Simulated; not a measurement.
```xyz
36
Lattice="0.0000 -5.4217 -5.0180 -4.6953 2.7108 -5.0180 4.6953 2.7108 -5.0180" Properties=species:S:1:pos:R:3 pbc="T T T"
Fe   -0.0159   -1.8116   -2.5216
Al   -1.5699    0.9388   -2.4966
Al   -1.5574    0.8889   -7.5264
Al    1.5416    0.8950   -7.5144
Al    1.5524    0.9242   -2.5084
Al   -3.1060   -1.8222   -7.5148
Al   -0.0022   -1.8042   -7.5275
Al   -0.0067    3.6151   -7.5184
Al    3.1074   -1.8165   -7.5146
Al    3.0867    1.8274   -5.0227
Al    1.5557   -0.9046  -10.0235
Al   -3.1131    1.8216   -5.0313
Al   -0.0107    1.8156   -5.0132
Al    0.0010   -3.6083   -5.0333
Al   -0.0083    1.7665  -10.0408
Al   -1.5631   -0.8993   -5.0335
Al   -1.5671   -0.9104  -10.0313
Al    1.5594   -0.9025   -5.0401
N    -0.0298    3.6022  -10.6716
N     3.1258   -1.7957  -10.6213
N    -1.5699    0.9037   -5.6154
N     1.5483    0.9057   -5.6100
N    -3.1363   -1.8048  -10.6336
N     1.5689    0.9008  -10.6212
N    -0.0048   -1.8056   -5.6045
N    -0.0034   -1.8048  -10.6294
N    -1.5755    0.8947  -10.6282
N     3.1124    1.8358   -8.0964
N     1.5500   -0.9080  -13.1574
N    -3.1213    1.8166   -8.1268
N    -0.0052    1.8150   -8.1341
N    -0.0071   -3.6071   -8.1191
N     0.0121    1.7841  -13.1150
N    -1.5660   -0.9069   -8.1191
N    -1.5649   -0.9053  -13.1521
N     1.5634   -0.9001   -8.1123
```

Spin-polarised.

All numbers below come from an electronic-structure code, DFT PBE, scalar-relativistic, plane waves, PAW.

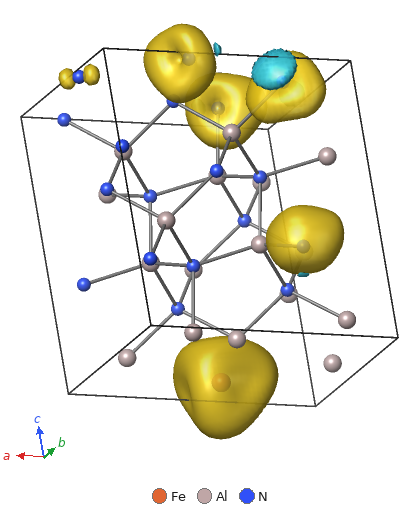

Al17FeN18 (cell charge +1, with a compensating background) (cell with a defect). Isosurfaces of the spin density at +0.015 (yellow) and −0.015 e/Å³ (cyan), seen at an oblique angle. Sticks mark near contacts.

The density is the valence pseudo-density of a PAW calculation; it isn't the true density close to the nuclei.

Question: Where is the spin, and how is it ordered?

Answer: The largest spin moments sit on Fe: +2.8 μB in one cell of 36 atoms, with smaller moments on other sites: N (up to +0.13 μB): a single local moment. The cell of the calculation (36 atoms) carries 4.0 μB of net spin moment.

The PBE relaxation behind this (36 atoms in its input) took 3.2 min on 4 threads of Arm Neoverse V2, with a peak memory of 1.2 GiB. The command was `dft run input.yaml --threads 4 --pin off --max-ram 10240MiB --backend cpu --events-out ev --progress --plain --runs-dir out`. The host was shared, and the program was a development build.
